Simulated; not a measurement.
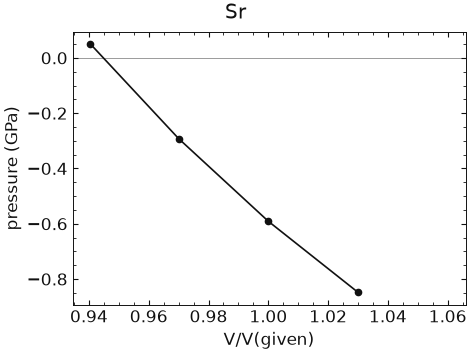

The figure shows the pressure against V/V(given) for Sr, space group Im-3m (No. 229).

Cell as given: a = 4.200 Å, b = 4.200 Å, c = 4.200 Å, α = 109.47°, β = 109.47°, γ = 109.47°; 1 atom.

How it was computed, with an electronic-structure code: periodic Kohn-Sham DFT of a crystal at fixed atoms, scaled to the stated factor times the given cell; pressure positive in compression. Level: PBE.

method frozen-core PAW; relativity scalar; k mesh 12×12×12; occupations Fermi–Dirac; smearing width 0.05 eV; wave cutoff 420 eV; PAW set soft_2.

V(given) is 57.04 Å³/atom.

The point at V/V(given) 1.060 is left out of the plot. What does the calculation give there?

```tsv
V/V(given)	pressure (GPa)
1.060	-1.070
```

Cost: 5 timed runs behind this took 2.7 to 9.4 s of wall time each (median 2.9 s), on one thread of AMD EPYC 7R43 (Zen 3). The hosts were shared, so the times are rough. The program was a development build.
